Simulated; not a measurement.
**Phonon calculation of Al2O3 (part 2 of 2)**

Al2O3 (10 atoms in the cell); DFT LDA, scalar-relativistic, plane waves, PAW, no spin polarisation; cutoff 420 eV, 8×8×8 k-mesh, Gaussian smearing of 0.05 eV. The structure derives from a Materials Project entry. It belongs to a series of runs on one base structure; here: zone-centre modes of this cell by finite displacements.

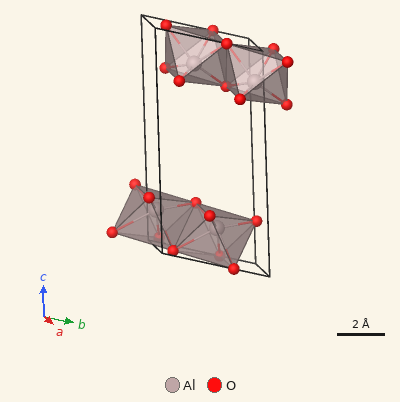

Fig. 1: The structure as given in the input (polyhedral view of the cell of the calculation, seen slightly off an axis; polyhedra are completed across the faces of the cell). An atom can appear more than once, as a periodic image.

**Output, continued**
```
SCF iter   1: F=—  HF=-5397.121045 eV  |F-HF|=—  |Δ(HF+E_count)|=         —  Δρ=1.33e-3  dr2=2.76e-3  ethr=5.84e-6  ⟨swp⟩=3.0  Hψ=26643  notcnv=0  defer=360
preconditioner: auto → Resta (q_TF=auto, 2.310 Å⁻¹)  ε∞=2.9  [insulator: Δε(μ)=5.179 eV  Ē_g=16.209 eV  σ=0.050 eV  W_gap=1.00  n_scr=22 (ndim 8)  ℏωp=22.5 eV  f_vac=0.290  D(μ)=0.00/eV (n_scr^D=0)  ε∞_Penn≈2.9  vacuum switching on, ρ_ref=1.9e-2 e/Å³]
SCF iter   2: F=—  HF=-5397.120043 eV  |F-HF|=—  |Δ(HF+E_count)|=   1.00e-3  Δρ=5.99e-4  dr2=5.06e-4  ethr=5.75e-6  ⟨swp⟩=2.7  Hψ=7437  notcnv=0  defer=360
SCF iter   3: F=—  HF=-5397.119849 eV  |F-HF|=—  |Δ(HF+E_count)|=   1.94e-4  Δρ=1.87e-4  dr2=3.31e-5  ethr=1.05e-6  ⟨swp⟩=2.0  Hψ=7483  notcnv=0  defer=360
SCF iter   4: F=—  HF=-5397.119841 eV  |F-HF|=—  |Δ(HF+E_count)|=   7.91e-6  Δρ=7.21e-5  dr2=4.48e-6  ethr=6.89e-8  ⟨swp⟩=3.4  Hψ=10450  notcnv=0  defer=360
SCF iter   5: F=—  HF=-5397.119843 eV  |F-HF|=—  |Δ(HF+E_count)|=   2.08e-6  Δρ=1.95e-5  dr2=3.30e-7  ethr=9.34e-9  ⟨swp⟩=2.7  Hψ=7536  notcnv=0  defer=360
SCF iter   6: F=—  HF=-5397.119843 eV  |F-HF|=—  |Δ(HF+E_count)|=   5.33e-8  Δρ=4.84e-6  dr2=2.25e-8  ethr=6.87e-10  ⟨swp⟩=2.6  Hψ=8902  notcnv=0  defer=360
SCF iter   7: F=—  HF=-5397.119843 eV  |F-HF|=—  |Δ(HF+E_count)|=   3.53e-9  Δρ=8.45e-7  dr2=6.18e-10  ethr=4.70e-11  ⟨swp⟩=2.5  Hψ=8643  notcnv=0  defer=360
SCF iter   8: F=—  HF=-5397.119843 eV  |F-HF|=—  |Δ(HF+E_count)|=  9.91e-11  Δρ=3.57e-7  dr2=1.27e-10  ethr=1.00e-12  ⟨swp⟩=5.9  Hψ=21066  notcnv=0
SCF iter   9: F=-5397.119843 eV  HF=-5397.119843 eV  |F-HF|=9.09e-12  |Δ(HF+E_count)|=  2.55e-11  Δρ=9.17e-8  dr2=8.06e-12  ethr=1.00e-12  ⟨swp⟩=5.0  Hψ=18374  notcnv=0
SCF 8 converged in 9 iterations: F = -5397.119843 eV  dr2 = 8.06e-12
iter 1 solved again at ethr=4.01e-9 eV; its pass at ethr=3.10e-3 eV (dr2=1.93e-6 eV) is discarded
SCF iter   1: F=—  HF=-5397.119664 eV  |F-HF|=—  |Δ(HF+E_count)|=         —  Δρ=1.24e-4  dr2=5.99e-6  ethr=4.01e-9  ⟨swp⟩=4.2  Hψ=25148  notcnv=0  defer=394
eigensolver tolerance schedule calibrated: the retry pair's looser diagonalisation under-reported the residual by θ = 0.68 (0.12/decade); ethr = c·dr2/N_el runs at the constant in force after the calibration composes with the one it found (an armed cap, an earlier calibration), c = 7.5e-2
preconditioner: auto → Resta (q_TF=auto, 2.310 Å⁻¹)  ε∞=2.9  [insulator: Δε(μ)=5.178 eV  Ē_g=16.209 eV  σ=0.050 eV  W_gap=1.00  n_scr=22 (ndim 8)  ℏωp=22.5 eV  f_vac=0.290  D(μ)=0.00/eV (n_scr^D=0)  ε∞_Penn≈2.9  vacuum switching on, ρ_ref=1.9e-2 e/Å³]
SCF iter   2: F=—  HF=-5397.119663 eV  |F-HF|=—  |Δ(HF+E_count)|=   1.30e-6  Δρ=5.33e-5  dr2=8.35e-7  ethr=4.01e-9  ⟨swp⟩=2.7  Hψ=9498  notcnv=0  defer=394
SCF iter   3: F=—  HF=-5397.119662 eV  |F-HF|=—  |Δ(HF+E_count)|=   8.56e-8  Δρ=2.54e-5  dr2=1.78e-7  ethr=1.31e-9  ⟨swp⟩=2.5  Hψ=8215  notcnv=0  defer=394
SCF iter   4: F=—  HF=-5397.119662 eV  |F-HF|=—  |Δ(HF+E_count)|=   1.66e-8  Δρ=2.88e-6  dr2=8.02e-9  ethr=2.79e-10  ⟨swp⟩=2.0  Hψ=8133  notcnv=0  defer=394
SCF iter   5: F=—  HF=-5397.119662 eV  |F-HF|=—  |Δ(HF+E_count)|=   2.05e-9  Δρ=1.09e-6  dr2=1.12e-9  ethr=1.26e-11  ⟨swp⟩=3.5  Hψ=10657  notcnv=0  defer=394
SCF iter   6: F=—  HF=-5397.119662 eV  |F-HF|=—  |Δ(HF+E_count)|=  2.53e-10  Δρ=3.45e-7  dr2=1.29e-10  ethr=1.75e-12  ⟨swp⟩=2.0  Hψ=7652  notcnv=0  defer=394
SCF iter   7: F=-5397.119662 eV  HF=-5397.119662 eV  |F-HF|=2.73e-12  |Δ(HF+E_count)|=  3.00e-11  Δρ=1.20e-7  dr2=1.36e-11  ethr=1.00e-12  ⟨swp⟩=5.0  Hψ=19062  notcnv=0
SCF 9 converged in 7 iterations: F = -5397.119662 eV  dr2 = 1.36e-11
iter 1 solved again at ethr=3.95e-6 eV; its pass at ethr=3.10e-3 eV (dr2=1.89e-3 eV) is discarded
SCF iter   1: F=—  HF=-5397.122011 eV  |F-HF|=—  |Δ(HF+E_count)|=         —  Δρ=1.27e-3  dr2=2.02e-3  ethr=3.95e-6  ⟨swp⟩=3.2  Hψ=46583  notcnv=0  defer=619
preconditioner: auto → Resta (q_TF=auto, 2.310 Å⁻¹)  ε∞=2.9  [insulator: Δε(μ)=5.188 eV  Ē_g=16.219 eV  σ=0.050 eV  W_gap=1.00  n_scr=22 (ndim 8)  ℏωp=22.5 eV  f_vac=0.290  D(μ)=0.00/eV (n_scr^D=0)  ε∞_Penn≈2.9  vacuum switching on, ρ_ref=1.9e-2 e/Å³]
SCF iter   2: F=—  HF=-5397.121306 eV  |F-HF|=—  |Δ(HF+E_count)|=   7.06e-4  Δρ=5.53e-4  dr2=4.40e-4  ethr=3.95e-6  ⟨swp⟩=2.2  Hψ=12056  notcnv=0  defer=619
SCF iter   3: F=—  HF=-5397.121138 eV  |F-HF|=—  |Δ(HF+E_count)|=   1.68e-4  Δρ=2.63e-4  dr2=6.15e-5  ethr=9.18e-7  ⟨swp⟩=2.0  Hψ=13085  notcnv=0  defer=619
SCF iter   4: F=—  HF=-5397.121120 eV  |F-HF|=—  |Δ(HF+E_count)|=   1.78e-5  Δρ=5.41e-5  dr2=2.24e-6  ethr=1.28e-7  ⟨swp⟩=3.0  Hψ=19008  notcnv=0  defer=619
SCF iter   5: F=—  HF=-5397.121122 eV  |F-HF|=—  |Δ(HF+E_count)|=   1.89e-6  Δρ=1.28e-5  dr2=1.35e-7  ethr=4.66e-9  ⟨swp⟩=2.4  Hψ=13046  notcnv=0  defer=619
SCF iter   6: F=—  HF=-5397.121122 eV  |F-HF|=—  |Δ(HF+E_count)|=   1.32e-8  Δρ=4.22e-6  dr2=1.41e-8  ethr=2.81e-10  ⟨swp⟩=2.7  Hψ=17531  notcnv=0  defer=619
SCF iter   7: F=—  HF=-5397.121122 eV  |F-HF|=—  |Δ(HF+E_count)|=  5.46e-12  Δρ=1.20e-6  dr2=1.26e-9  ethr=2.94e-11  ⟨swp⟩=2.3  Hψ=14872  notcnv=0  defer=619
SCF iter   8: F=—  HF=-5397.121122 eV  |F-HF|=—  |Δ(HF+E_count)|=  7.55e-11  Δρ=4.35e-7  dr2=1.93e-10  ethr=2.63e-12  ⟨swp⟩=3.0  Hψ=16608  notcnv=0  defer=619
SCF iter   9: F=-5397.121122 eV  HF=-5397.121122 eV  |F-HF|=3.64e-12  |Δ(HF+E_count)|=  2.64e-11  Δρ=8.52e-8  dr2=7.96e-12  ethr=1.00e-12  ⟨swp⟩=5.2  Hψ=32792  notcnv=0
SCF 10 converged in 9 iterations: F = -5397.121122 eV  dr2 = 7.96e-12
iter 1 solved again at ethr=5.01e-9 eV; its pass at ethr=3.10e-3 eV (dr2=2.41e-6 eV) is discarded
SCF iter   1: F=—  HF=-5397.121244 eV  |F-HF|=—  |Δ(HF+E_count)|=         —  Δρ=1.14e-4  dr2=7.33e-6  ethr=5.01e-9  ⟨swp⟩=4.1  Hψ=43026  notcnv=0  defer=708
eigensolver tolerance schedule calibrated: the retry pair's looser diagonalisation under-reported the residual by θ = 0.67 (0.12/decade); ethr = c·dr2/N_el runs at the constant in force after the calibration composes with the one it found (an armed cap, an earlier calibration), c = 7.4e-2
preconditioner: auto → Resta (q_TF=auto, 2.310 Å⁻¹)  ε∞=2.9  [insulator: Δε(μ)=5.164 eV  Ē_g=16.203 eV  σ=0.050 eV  W_gap=1.00  n_scr=22 (ndim 8)  ℏωp=22.5 eV  f_vac=0.289  D(μ)=0.00/eV (n_scr^D=0)  ε∞_Penn≈2.9  vacuum switching on, ρ_ref=1.9e-2 e/Å³]
SCF iter   2: F=—  HF=-5397.121242 eV  |F-HF|=—  |Δ(HF+E_count)|=   1.86e-6  Δρ=4.51e-5  dr2=8.00e-7  ethr=5.01e-9  ⟨swp⟩=3.3  Hψ=18755  notcnv=0  defer=708
SCF iter   3: F=—  HF=-5397.121242 eV  |F-HF|=—  |Δ(HF+E_count)|=   1.26e-7  Δρ=2.20e-5  dr2=1.65e-7  ethr=1.24e-9  ⟨swp⟩=2.4  Hψ=13547  notcnv=0  defer=708
SCF iter   4: F=—  HF=-5397.121242 eV  |F-HF|=—  |Δ(HF+E_count)|=   2.22e-8  Δρ=3.27e-6  dr2=9.66e-9  ethr=2.55e-10  ⟨swp⟩=2.1  Hψ=14047  notcnv=0  defer=708
SCF iter   5: F=—  HF=-5397.121242 eV  |F-HF|=—  |Δ(HF+E_count)|=   2.28e-9  Δρ=1.13e-6  dr2=1.16e-9  ethr=1.50e-11  ⟨swp⟩=3.6  Hψ=18517  notcnv=0  defer=708
SCF iter   6: F=—  HF=-5397.121242 eV  |F-HF|=—  |Δ(HF+E_count)|=  2.23e-10  Δρ=3.59e-7  dr2=1.14e-10  ethr=1.79e-12  ⟨swp⟩=2.2  Hψ=12841  notcnv=0  defer=708
SCF iter   7: F=-5397.121242 eV  HF=-5397.121242 eV  |F-HF|=1.82e-12  |Δ(HF+E_count)|=  2.73e-11  Δρ=1.18e-7  dr2=1.14e-11  ethr=1.00e-12  ⟨swp⟩=5.0  Hψ=32967  notcnv=0
SCF 11 converged in 7 iterations: F = -5397.121242 eV  dr2 = 1.14e-11
SCF converged after 9 iterations
Free energy (F): -5397.124797 eV
Harris-Foulkes:  -5397.124797 eV  (|F-HF|=1.55e-11)
Internal energy: -5397.124797 eV  (E = F + TS)
E sigma→0 (E₀):  -5397.124797 eV
Fermi energy:    4.342036 eV
--- Per-component energies (eV) ---
  E_band       = -212.674396
  E_kinetic    = 1172.867168
  E_local      = -5437.579704  (includes V_loc(G=0)·N_el)
  E_nonlocal   = 340.541187
  E_hartree    = 2321.302381
  E_xc         = -602.212261
  E_vxc        = -689.395197  (∫ρ·V_xc dr)
  E_paw        = -2660.477213  (= ΣΔE_a)
  E_vpaw       = -241.728363  (= ΣTr[D̂ρ^β])
  E_aug_tail   = 0.015457  (compensation charges beyond the density's cutoff)
  E_ewald      = -532.386208
  E_core_change = 0.804395  (= ΣΔE_core)
  E_smearing   = -0.000000  (= −TS)
  E_closure    = -0.000000  (closes the sum)
  Σ components = -5397.124797   (vs F -5397.124797, Δ=0.00e0)
--- Forces (eV/Å), atoms counted from 1 ---
  atom   1  Al    -0.00000000    -0.00001271     0.00128401
  atom   2  Al     0.00000000    -0.00001271     0.00128401
  atom   3  Al     0.00000000    -0.00001271    -0.00128401
  atom   4  Al     0.00000000    -0.00001271    -0.00128401
  atom   5  O      0.00000000     0.00000659    -0.00060267
  atom   6  O      0.00000000     0.00000659    -0.00060267
  atom   7  O      0.00000000     0.00000209     0.00000000
  atom   8  O      0.00000000     0.00000209     0.00000000
  atom   9  O      0.00000000     0.00000659     0.00060267
  atom  10  O     -0.00000000     0.00000659     0.00060267
  max |Σ_I F_I| component: 2.03e-5 eV/Å
--- Band table (eV; the first three rows and the last of 95) ---
  k-point 0: bands = ["-17.0669", "-15.8358", "-15.0662", "-14.6044", "-14.5726", "-14.3797", "-4.5099", "-4.2933", "-3.4434", "-2.8135", "-0.8928", "-0.5956", "-0.4044", "-0.2350", "0.2040", "0.2040", "0.5110", "0.5110", "0.6663", "0.8830", "1.1647", "1.1647", "1.1709", "1.4733", "6.9310", "9.3662", "9.7251", "9.9319", "10.8731", "10.9918", "11.1133", "12.6519", "14.4808", "14.7822"]
  k-point 1: bands = ["-17.0669", "-15.8359", "-15.0663", "-14.6043", "-14.5726", "-14.3797", "-4.5100", "-4.2933", "-3.4442", "-2.8137", "-0.8930", "-0.5956", "-0.4003", "-0.2350", "0.2039", "0.2039", "0.5109", "0.5109", "0.6660", "0.8837", "1.1645", "1.1645", "1.1695", "1.4666", "6.9493", "9.3120", "9.7235", "9.9298", "10.8786", "10.9840", "11.1795", "12.6812", "14.3852", "14.7261"]
  k-point 2: bands = ["-17.0669", "-15.8360", "-15.0663", "-14.6043", "-14.5725", "-14.3798", "-4.5101", "-4.2932", "-3.4458", "-2.8142", "-0.8931", "-0.5949", "-0.3892", "-0.2349", "0.2039", "0.2039", "0.5110", "0.5110", "0.6659", "0.8860", "1.1645", "1.1645", "1.1665", "1.4525", "6.9955", "9.1888", "9.7199", "9.9268", "10.8924", "10.9655", "11.3329", "12.7559", "14.2076", "14.5845"]
  k-point 94: bands = ["-15.0663", "-15.0663", "-14.6043", "-14.6043", "-14.3798", "-14.3798", "-4.5101", "-4.5101", "-4.2932", "-4.2932", "-2.8142", "-2.8142", "-0.8931", "-0.8931", "-0.5949", "-0.5949", "-0.2349", "-0.2349", "0.6659", "0.6659", "0.8860", "0.8860", "1.1665", "1.1665", "9.7199", "9.7199", "10.8924", "10.8924", "10.9655", "10.9655", "12.7559", "12.7559", "14.2076", "14.2076"]
--- Phonons: 10 displaced members + reference (amplitude 0.02 Å, Σ member SCF iterations 77) ---
  symmetry images taken by strict's conditions (phonons.symmetry_images: auto; settled by no image being taken that strict refuses)
  ASR residual: 1.783e-3 → 0.000e0 eV/Å²; symmetrization residual: 1.766e-2 eV/Å²
  largest component of a force at the reference: 1.3e-3 eV/Å
  ASR residual per site (eV/Å²): 1.47e-3 1.47e-3 1.47e-3 1.47e-3 5.11e-4 5.11e-4 1.78e-3 1.78e-3 5.11e-4 5.11e-4
  Γ frequencies (cm⁻¹): 0.00 0.00 0.00 24.50 24.61 126.80 130.10 251.46 261.21 261.35 262.83 264.00 321.50 335.90 387.50 477.60 568.80 604.45 647.60 677.77 708.57 708.60 709.96 709.98 719.16 722.38 727.80 743.44 753.07 754.50
  density of states and harmonic sums: on the 22×13×7 q-mesh, interpolated from the force constants of a 1×1×1 supercell (no non-analytic term)
  largest difference from the sums on the solved wave vectors: F 2.33e-1 eV, S 3.26e-4 and C_V 2.18e-4 eV/K
  zero-point energy: 0.870093 eV/cell   skipped modes (ω ≤ 0): 460, of them read as no rigid motion or as one in doubt: 457 (4.565e-1 modes/cell left out, lowest -138.32 cm⁻¹)   left out of the sums: 1.53e-2 of the cell's modes: C_V's classical limit lies that fraction below 3 k_B per atom; for a crystal, a wire or a layer, F and S can be off by more, and a phonons.interpolated_qmesh denser along its periods is the remedy for the sampling
```

This output came from the following input.

**The input**
```yaml
crystal:
  lattice:
    - [-2.83810786, 0.0, 0.0]
    - [0.0, 4.9157470108, 0.0]
    - [1.41905393, -2.4578735054, -9.3399493125]
  atoms:
    - { symbol: Al, position: [0.4265193591, 0.4265193591, 0.8530387182] }
    - { symbol: Al, position: [0.9265193591, 0.9265193591, 0.8530387182] }
    - { symbol: Al, position: [0.0734806409, 0.0734806409, 0.1469612818] }
    - { symbol: Al, position: [0.5734806409, 0.5734806409, 0.1469612818] }
    - { symbol: O, position: [0.8907886161, 0.2241219494, 0.7815772322] }
    - { symbol: O, position: [0.3907886161, 0.7241219494, 0.7815772322] }
    - { symbol: O, position: [0.5, 0.1666666667, 0.0] }
    - { symbol: O, position: [1.0, 0.6666666667, 0.0] }
    - { symbol: O, position: [0.6092113839, 0.9425447172, 0.2184227678] }
    - { symbol: O, position: [0.1092113839, 0.4425447172, 0.2184227678] }
basis:
  ecutwfc: 420
kpoints:
  mp_grid: { grid: [8, 8, 8] }
hamiltonian:
  xc: lda
scf:
  occupations: { method: gaussian, width: 0.05 }
output:
  eigenvalues: true
phonons:
  method: fd
  supercell: [1, 1, 1]
  amplitude: 0.02
  eigenvectors: true
  dielectric: false
```

Launch command:
```bash
dft run input.yaml --threads 2 --pin off --max-ram 5120MiB --backend cpu --events-out ev --progress --plain --runs-dir out
```

**Summary**

```csv
quantity,value
outcome,converged
space group (tolerance 0.01 Å),P-6m2 (187)
electrons treated,48
free energy,−5397.1248 eV
Fermi energy,4.342 eV
gap on the k-point mesh,5.18 eV
largest force (length of the vector),0.001 eV/Å
hardware,"2 threads of Arm Neoverse V1, 24 GiB of memory available, shared host"
wall time,7.2 min (CPU time 14 min)
peak memory,1.1 GiB
```
